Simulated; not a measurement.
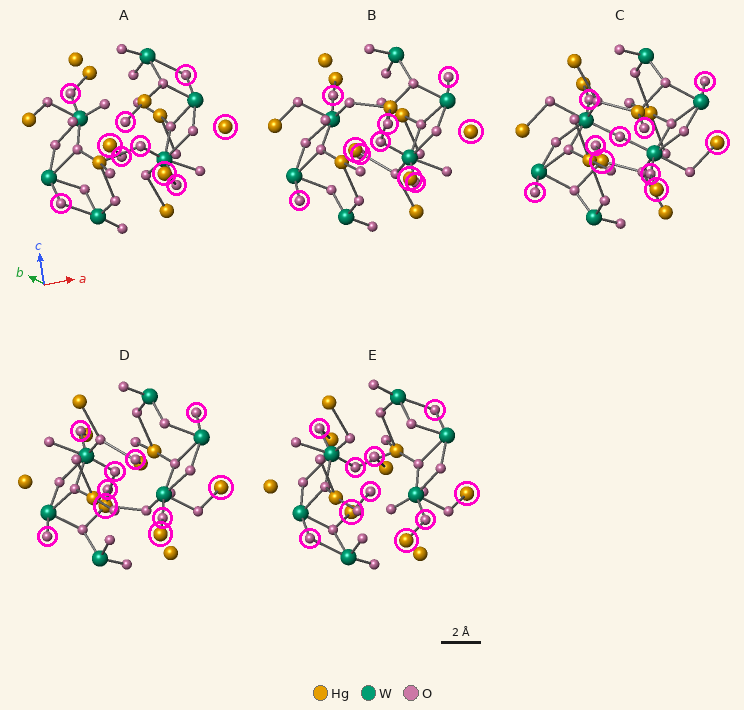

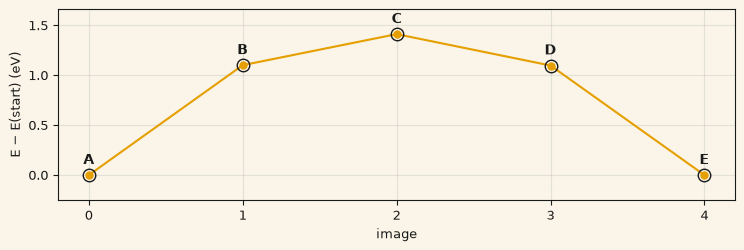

NEB run on a defect cell of composition Hg4W4O15 with an O vacancy (23 atoms in the cell). Images are numbered from 0 (start) to 4 (end). Frames A to E are images 0, 1, 2, 3, 4. Style: ball-and-stick. Shown: the atoms within 5.3 Å of the middle of the path, slightly off an axis. The atoms that move most are ringed. Bonds to atoms that aren't drawn are left out.

All numbers below come from an electronic-structure code, DFT, PAW plane waves, PBE. Run with plane-wave cutoff 420 eV; k-point mesh 3 × 3 × 2; Gaussian smearing 0.1 eV; 3 movable images; climbing image; force threshold 0.1 eV/Å; iteration limit 40.

Question: What happens along the path, and what is the barrier?

Answer: The two ends have the same energy, and the highest point, image 2, lies 1.41 eV above the start. An O atom travels furthest, 3.44 Å from end to end, along +b, on a straight line. At the highest image its nearest neighbour (W) is 1.96 Å away, against 1.79 Å at the start, and the surrounding atoms stand up to 1.24 Å off the mean of their end positions. The band converged in 14 iterations. The largest component of the band force went from 2.9 to 0.089 eV/Å. The climbing image converged on the top of the path. Its curvatures weren't checked. The force threshold of 0.1 eV/Å is loose, so the barrier is approximate.

Limits of the set-up: the periodic images lie only 6.0 Å apart, so the values are limited by the cell's size.

The run behind this (23 atoms in its input) took 22 min of wall time on 4 threads of AMD EPYC 7R13 (Zen 3). Launch command: `dft run input.yaml --threads 4 --pin off --max-ram 8192MiB --backend cpu --events-out ev --progress --plain --runs-dir out`. The host was shared, so the time is rough. The program was a development build.
